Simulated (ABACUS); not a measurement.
**Single-point calculation at one volume of an equation of state of ZrS₂ (part 1 of 2)**

ZrS₂ (P-3m1, 3 atoms in the cell), computed with Kohn-Sham DFT of a periodic cell, PBE, PseudoDojo NC SR 0.4.1 PBE standard, no spin polarisation (ABACUS 3.10.1).

The structure derives from a Materials Project entry. It belongs to a series of runs on one base structure; here: volume scaled by 0.96.

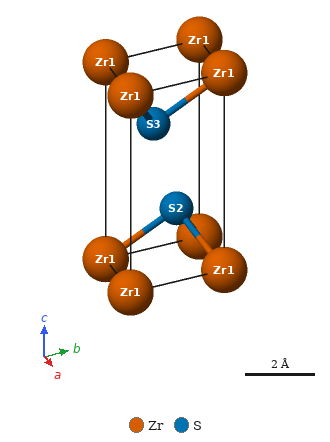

The structure as given in the input (ball-and-stick view of the cell of the calculation, seen slightly off an axis; atoms are numbered from 1 in the order of the input). Near neighbours in the crystal (not all of them lie inside the picture): Zr has 6 S at 2.54 Å; S has 3 Zr at 2.54 Å.

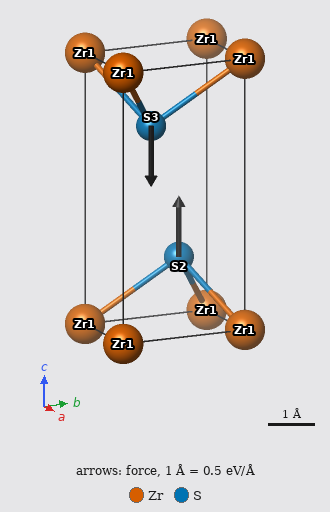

Forces on the atoms as black arrows (ball-and-stick view of the cell of the calculation, seen slightly off an axis; atoms are numbered from 1 in the order of the input). The largest act on S2, S3 (0.67 eV/Å). The geometry is not a stationary point of this energy.

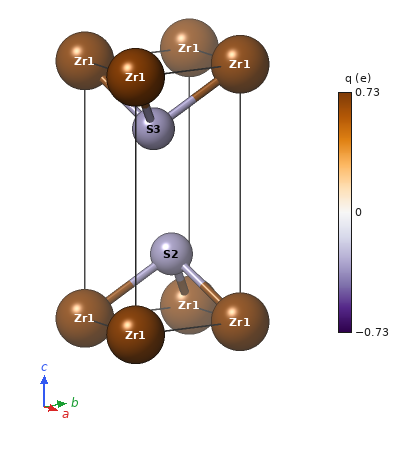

Mulliken charges, as the colour of each atom (ball-and-stick view of the cell of the calculation, seen slightly off an axis; atoms are numbered from 1 in the order of the input). By element: Zr +0.70 and S −0.35 e.

The input and output of the run follow.

Input file
```
INPUT_PARAMETERS
suffix              ZrS2
calculation         scf
basis_type          lcao
pseudo_dir          ./
orbital_dir         ./
symmetry            1
dft_functional      pbe
ecutwfc             100
pseudo_rcut         10
nspin               1
nbands              16
ks_solver           genelpa
smearing_method     fd
smearing_sigma      0.00367493
scf_thr             1e-07
scf_nmax            100
mixing_type         broyden
mixing_beta         0.7
cal_force           1
cal_stress          1
out_mul             1
```

File STRU
```
ATOMIC_SPECIES
Zr 91.2240 Zr.upf
S 32.0600 S.upf

NUMERICAL_ORBITAL
Zr_confined-atom_8au_3s2p2d1f.orb
S_confined-atom_7au_2s2p1d.orb

LATTICE_CONSTANT
1.8897261246

LATTICE_VECTORS
3.6414928861 0.0000000000 0.0000000000
-1.8207464431 3.1536253471 0.0000000000
0.0000000000 0.0000000000 5.9594308256

ATOMIC_POSITIONS
Direct

Zr
0.0
1
0.0000000000 0.0000000000 0.0000000000 1 1 1

S
0.0
2
0.3333333333 0.6666666667 0.2379099700 1 1 1
0.6666666667 0.3333333333 0.7620900300 1 1 1
```

File KPT
```
K_POINTS
0
Gamma
8 8 5 0 0 0
```

Command:
```bash
OMP_NUM_THREADS=1 mpirun -np 4 abacus > log
```

The program's output
```
ABACUS v3.10.1

               Atomic-orbital Based Ab-initio Computation at UStc

 ------------------------------------------------------------------------------------

 READING GENERAL INFORMATION
                           global_out_dir = OUT.ZrS2/
                           global_in_card = INPUT
                               pseudo_dir = ./
                              orbital_dir = ./
                                    DSIZE = 4
                                    GSIZE = 1

 READING UNITCELL INFORMATION
                                    ntype = 2
                  lattice constant (Bohr) = 1.88973
              lattice constant (Angstrom) = 1

 READING ATOM TYPE 1
                               atom label = Zr
                      L=0, number of zeta = 3
                      L=1, number of zeta = 2
                      L=2, number of zeta = 2
                      L=3, number of zeta = 1
             number of atom for this type = 1

 READING ATOM TYPE 2
                               atom label = S
                      L=0, number of zeta = 2
                      L=1, number of zeta = 2
                      L=2, number of zeta = 1
             number of atom for this type = 2

                        TOTAL ATOM NUMBER = 3
DIRECT COORDINATES
    atom                   x                   y                   z     mag                  vx                  vy                  vz
taud_Zr1            0.0000000000        0.0000000000        0.0000000000  0.0000        0.0000000000        0.0000000000        0.0000000000
taud_S1            0.3333333333        0.6666666667        0.2379099700  0.0000        0.0000000000        0.0000000000        0.0000000000
taud_S2            0.6666666667        0.3333333333        0.7620900300  0.0000        0.0000000000        0.0000000000        0.0000000000

                          Volume (Bohr^3) = 461.839
                             Volume (A^3) = 68.4375

 Lattice vectors: (Cartesian coordinate: in unit of a_0)
             +3.64149                  +0                  +0
             -1.82075            +3.15363                  +0
                   +0                  +0            +5.95943
 Reciprocal vectors: (Cartesian coordinate: in unit of 2 pi/a_0)
            +0.274613           +0.158548                  -0
                   -0           +0.317095                  -0
                   +0                  -0           +0.167801
 The esolver type has been set to : ksdft_lcao

                PAO radial cut off (Bohr) = 10

 Read in pseudopotential file is Zr.upf
                     pseudopotential type = NC
          exchange-correlation functional = PBE
                 nonlocal core correction = 1
                        valence electrons = 12
                                     lmax = 2
                           number of zeta = 4
                     number of projectors = 6
                           L of projector = 0
                           L of projector = 0
                           L of projector = 1
                           L of projector = 1
                           L of projector = 2
                           L of projector = 2
                PAO radial cut off (Bohr) = 10

 Read in pseudopotential file is S.upf
                     pseudopotential type = NC
          exchange-correlation functional = PBE
                 nonlocal core correction = 1
                        valence electrons = 6
                                     lmax = 2
                           number of zeta = 2
                     number of projectors = 6
                           L of projector = 0
                           L of projector = 0
                           L of projector = 1
                           L of projector = 1
                           L of projector = 2
                           L of projector = 2
     initial pseudo atomic orbital number = 18

 SETUP THE ELECTRONS NUMBER
            electron number of element Zr = 12
      total electron number of element Zr = 12
             electron number of element S = 6
       total electron number of element S = 12
            AUTOSET number of electrons:  = 24
                           occupied bands = 12
                                   NLOCAL = 52
                                   NBANDS = 16
                                   NBANDS = 16
                                   NLOCAL = 52

%%%%%%%%%%%%%%%%%%%%%%%%%%%%%%%%%%%%%%%%%%%%%%%%%%%%%%%%%%%%%%%%%%%%%%%%%%%%%%%%%%%%%%%%%%%%%%%%%%%%%%%%%%
 Warning: the number of valence electrons in pseudopotential > 4 for Zr: [Kr] 4d2 5s2
 Pseudopotentials with additional electrons can yield (more) accurate outcomes, but may be less efficient.
 If you're confident that your chosen pseudopotential is appropriate, you can safely ignore this warning.
%%%%%%%%%%%%%%%%%%%%%%%%%%%%%%%%%%%%%%%%%%%%%%%%%%%%%%%%%%%%%%%%%%%%%%%%%%%%%%%%%%%%%%%%%%%%%%%%%%%%%%%%%%

 SETUP THE PLANE WAVE BASIS
 energy cutoff for charge/potential (unit:Ry) = 400
            fft grid for charge/potential = [ 45, 45, 72 ]
                        fft grid division = [ 5, 5, 3 ]
        big fft grid for charge/potential = [ 9, 9, 24 ]
                                     nbxx = 486
                                     nrxx = 36450

 SETUP PLANE WAVES FOR CHARGE/POTENTIAL
                    number of plane waves = 62195
                         number of sticks = 1285

 PARALLEL PW FOR CHARGE/POTENTIAL
     PROC   COLUMNS(POT)             PW
        1            321          15547
        2            321          15547
        3            322          15556
        4            321          15545
 --------------- sum -------------------
        4           1285          62195
                            number of |g| = 2688
                                  max |g| = 36.1731
                                  min |g| = 0

----------- Double Check Mixing Parameters Begin ------------
mixing_type: broyden
mixing_beta: 0.7
mixing_gg0: 1
mixing_gg0_min: 0.1
mixing_ndim: 8
----------- Double Check Mixing Parameters End ------------

 LATTICE VECTORS: (CARTESIAN COORDINATE: IN UNIT OF A0)
             +3.64149                  +0                  +0
             -1.82075            +3.15363                  +0
                   +0                  +0            +5.95943
                       right hand lattice = 1
                                   NORM_A = 3.64149
                                   NORM_B = 3.64149
                                   NORM_C = 5.95943
                           ALPHA (DEGREE) = 90
                           BETA  (DEGREE) = 90
                           GAMMA (DEGREE) = 120

 The lattice vectors have been changed (STRU_SIMPLE.cif)

(for optimal symmetric configuration:)
                             BRAVAIS TYPE = 4
                     BRAVAIS LATTICE NAME = 04. Hexagonal cell
                                    ibrav = 4
                                    IBRAV = 4
                                  BRAVAIS = HEXAGONAL CELL
                       LATTICE CONSTANT A = 3.64149
                                C/A RATIO = 1.63654
Original cell was already a primitive cell.
                        ROTATION MATRICES = 24
              PURE POINT GROUP OPERATIONS = 12
                   SPACE GROUP OPERATIONS = 12
                                       C2 = 3
                                       C3 = 2
                                       C4 = 0
                                       C6 = 0
                                       S1 = 3
                                       S3 = 0
                                       S4 = 0
                                       S6 = 2
                              POINT GROUP = D_3d
                                       C2 = 3
                                       C3 = 2
                                       C4 = 0
                                       C6 = 0
                                       S1 = 3
                                       S3 = 0
                                       S4 = 0
                                       S6 = 2
               POINT GROUP IN SPACE GROUP = D_3d

 SETUP K-POINTS
                                    nspin = 1
                   Input type of k points = Monkhorst-Pack(Gamma)
                                   nkstot = 320
                       right hand lattice = 1
(for reciprocal lattice: )
                             BRAVAIS TYPE = 4
                     BRAVAIS LATTICE NAME = 04. Hexagonal cell
                                    ibrav = 4
                       right hand lattice = 1
(for k-lattice: )
                             BRAVAIS TYPE = 4
                     BRAVAIS LATTICE NAME = 04. Hexagonal cell
                                    ibrav = 4
                       right hand lattice = 1
                        ROTATION MATRICES = 24
                               nkstot_ibz = 40
K-POINTS REDUCTION ACCORDING TO SYMMETRY
     IBZ    DIRECT_X    DIRECT_Y    DIRECT_Z  WEIGHT  ibz2bz
       1  0.00000000  0.00000000  0.00000000  0.0031       0
       2 -0.12500000  0.12500000  0.00000000  0.0187       1
       3 -0.25000000  0.25000000  0.00000000  0.0187       2
       4 -0.37500000  0.37500000  0.00000000  0.0187       3
       5  0.50000000  0.50000000  0.00000000  0.0094       4
       6 -0.12500000  0.25000000  0.00000000  0.0187       9
       7 -0.25000000  0.37500000  0.00000000  0.0375      10
       8  0.50000000  0.37500000  0.00000000  0.0375      11
       9  0.50000000  0.25000000  0.00000000  0.0187      18
      10  0.37500000  0.37500000  0.00000000  0.0187      19
      11  0.00000000  0.00000000  0.20000000  0.0063      64
      12 -0.12500000  0.12500000  0.20000000  0.0187      65
      13 -0.25000000  0.25000000  0.20000000  0.0187      66
      14 -0.37500000  0.37500000  0.20000000  0.0187      67
      15  0.50000000  0.50000000  0.20000000  0.0187      68
      16  0.37500000 -0.37500000  0.20000000  0.0187      69
      17  0.25000000 -0.25000000  0.20000000  0.0187      70
      18  0.12500000 -0.12500000  0.20000000  0.0187      71
      19 -0.12500000  0.25000000  0.20000000  0.0375      73
      20 -0.25000000  0.37500000  0.20000000  0.0375      74
      21  0.50000000  0.37500000  0.20000000  0.0375      75
      22  0.37500000  0.50000000  0.20000000  0.0375      76
      23  0.37500000 -0.25000000  0.20000000  0.0375      77
      24  0.50000000  0.25000000  0.20000000  0.0375      82
      25  0.37500000  0.37500000  0.20000000  0.0375      83
      26  0.00000000  0.00000000  0.40000000  0.0063     128
      27 -0.12500000  0.12500000  0.40000000  0.0187     129
      28 -0.25000000  0.25000000  0.40000000  0.0187     130
      29 -0.37500000  0.37500000  0.40000000  0.0187     131
      30  0.50000000  0.50000000  0.40000000  0.0187     132
[... 10 further k points ...]

                               nkstot now = 40
[... K-POINTS DIRECT COORDINATES: 40 rows ...]

           k-point number in this process = 40
       minimum distributed K point number = 40
[... stars of the k points ...]

[... K-POINTS CARTESIAN COORDINATES: 40 rows ...]

[... K-POINTS DIRECT COORDINATES: 40 rows ...]

 SETUP PLANE WAVES FOR WAVE FUNCTIONS
     energy cutoff for wavefunc (unit:Ry) = 100
              fft grid for wave functions = [ 45, 45, 72 ]
                    number of plane waves = 10173
                         number of sticks = 379

 PARALLEL PW FOR WAVE FUNCTIONS
     PROC   COLUMNS(POT)             PW
        1             94           2538
        2             95           2545
        3             95           2545
        4             95           2545
 --------------- sum -------------------
        4            379          10173

 SET NONLOCAL PSEUDOPOTENTIAL PROJECTORS
 SET NONLOCAL PSEUDOPOTENTIAL PROJECTORS
 max number of nonlocal projetors among all species is 6

 -------------------------------------------
 SELF-CONSISTENT
 -------------------------------------------

 SETUP SEARCHING RADIUS FOR PROGRAM TO SEARCH ADJACENT ATOMS
                  longest orb rcut (Bohr) = 8
   longest nonlocal projector rcut (Bohr) = 1.66
                     search radius (Bohr) = 19.3
              searching radius is (Bohr)) = 19.3
         searching radius unit is (Bohr)) = 1.89
                         PeriodicBoundary = 1
                        Radius(unit:lat0) = 10.2
                                   glayer = [ 5, 5, 3 ]
                             glayer_minus = [ 4, 4, 2 ]

Find the coordinate range of the input atom(unit:lat0).
                                  min_tau = [ -21.8, -12.6, -11.9 ]
                                  max_tau = [ 23.7, 14.7, 16.5 ]
                                BoxNumber = [ 9, 9, 5 ]

 SETUP EXTENDED REAL SPACE GRID FOR GRID INTEGRATION
                          real space grid = [ 45, 45, 72 ]
                 big cell numbers in grid = [ 9, 9, 24 ]
             meshcell numbers in big cell = [ 5, 5, 3 ]
                        extended fft grid = [ 13, 13, 18 ]
                dimension of extened grid = [ 36, 36, 61 ]
                            UnitCellTotal = 75
              Atom number in sub-FFT-grid = 3
    Local orbitals number in sub-FFT-grid = 52
                                ParaV.nnr = 23832
                                 init_chg = atomic

 LCAO ALGORITHM --------------- ION=   1  ELEC=   1--------------------------------

 Density error is 0.0945226748957
----------------------------------------------------------
     Energy           Rydberg                 eV
----------------------------------------------------------
 E_KohnSham     -145.6538839584      -1981.7227576655
 E_Harris       -146.1630737393      -1988.6506400486
 E_Fermi        0.5274782496         7.1767097660
----------------------------------------------------------

 LCAO ALGORITHM --------------- ION=   1  ELEC=   2--------------------------------

 Density error is 0.0464479038961
----------------------------------------------------------
     Energy           Rydberg                 eV
----------------------------------------------------------
 E_KohnSham     -145.6870948755      -1982.1746153731
 E_Harris       -143.7720504461      -1956.1190992101
 E_Fermi        0.5482405123         7.4591948411
----------------------------------------------------------

 LCAO ALGORITHM --------------- ION=   1  ELEC=   3--------------------------------

 Density error is 0.0217860179329
----------------------------------------------------------
     Energy           Rydberg                 eV
----------------------------------------------------------
 E_KohnSham     -145.7092728802      -1982.4763626073
 E_Harris       -146.4978565635      -1993.2055940507
 E_Fermi        0.5502901511         7.4870816077
----------------------------------------------------------

 LCAO ALGORITHM --------------- ION=   1  ELEC=   4--------------------------------
```
